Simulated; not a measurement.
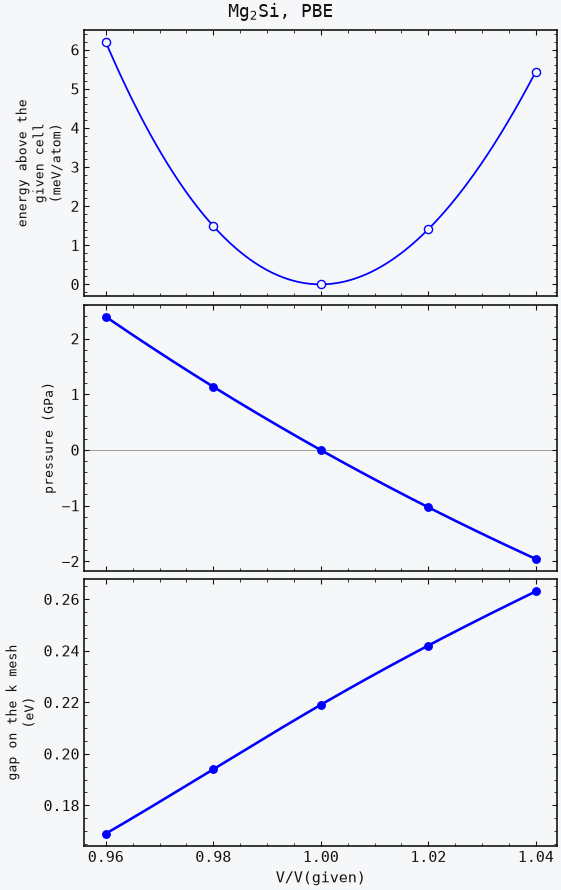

The plot gives the computed energy above the given cell, pressure and gap on the k mesh against V/V(given) for Mg₂Si, space group Fm-3m (No. 225).

The given structure:
```cif
data_structure
_symmetry_space_group_name_H-M 'P 1'
_symmetry_Int_Tables_number 1
_cell_length_a 4.5007
_cell_length_b 4.5007
_cell_length_c 4.5007
_cell_angle_alpha 60.000
_cell_angle_beta 60.000
_cell_angle_gamma 60.000
_cell_volume 64.47
loop_
_atom_site_label
_atom_site_type_symbol
_atom_site_fract_x
_atom_site_fract_y
_atom_site_fract_z
_atom_site_occupancy
Mg1 Mg 0.25000 0.25000 0.25000 1
Mg2 Mg 0.75000 0.75000 0.75000 1
Si1 Si 0.00000 0.00000 0.00000 1
```

Method: plane-wave density functional theory, PAW datasets, Gaussian smearing 0.05 eV: equation of state, the given cell scaled in volume with shape and atoms relaxed at each volume (as far as symmetry leaves them free); third-order Birch-Murnaghan fit. Level: PBE, no spin polarisation.

- PAW set: soft_2
- wave cutoff: 420 eV
- k mesh: 10×10×10
- symmetry use: detected

V(given) is 21.49 Å³/atom.

How stiff is the solid, and where is its volume at rest?

Answer. A third-order Birch–Murnaghan fit gives V0 = 21.49 Å³/atom, B0 = 54 GPa and B′ = 4.1.

How does the pressure vary with V/V(given)?

Answer. It falls from 2.392 GPa at V/V(given) 0.96 to −1.960 GPa at 1.04, and changes sign near 1.00.

Time and hardware: 5 of the runs behind this (PBE single point; inputs of 3 atoms) needed 0.58 to 7 s of wall time each (median 0.6 s), on 4 threads of Arm Neoverse V2. Launch command: `dft run input.yaml --threads 4 --pin off --max-ram 7168MiB --backend cpu --events-out ev --progress --plain --runs-dir out`. The hosts were shared, and the program was a development build.
